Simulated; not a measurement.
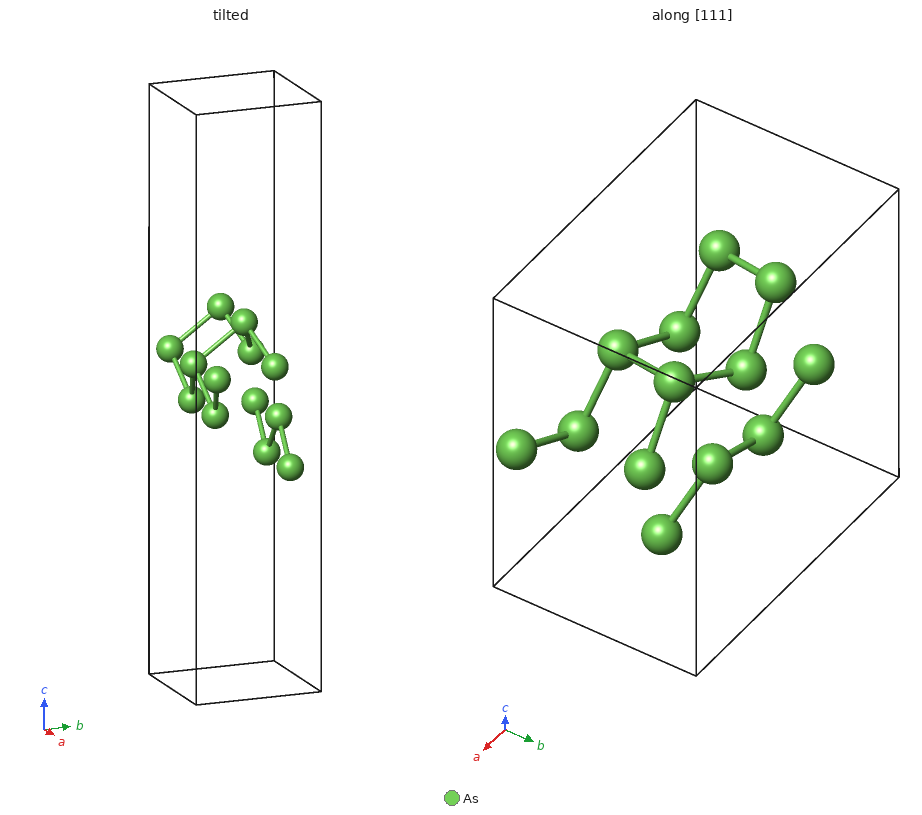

This ball-and-stick model is shown slightly off an axis and along [111]. The lines enclose the simulation cell; boundary atoms appear with their images. Cell: a = 7.472 Å, b = 5.728 Å, c = 22.971 Å, α = 90.00°, β = 90.00°, γ = 109.03°.

Give a description of the structure.

The element is arsenic. The cell holds twelve atoms. The contacts within bonding distance build As layers parallel to (001).

The cell started as a structure based on an entry of the Crystallography Open Database, from which, or from its relaxed cell, a slab was cut. The atoms were relaxed in a fixed cell with DFT PBE+D3(BJ), scalar-relativistic, plane waves, PAW, but for six held in place.

Some atoms or directions were held in place while the rest relaxed, and force components of up to 0.9 eV/Å remain.

The PBE+D3(BJ) relaxation behind this (12 atoms in its input) took 31 min of wall time on 2 threads (processor not recorded). The program was a development build.
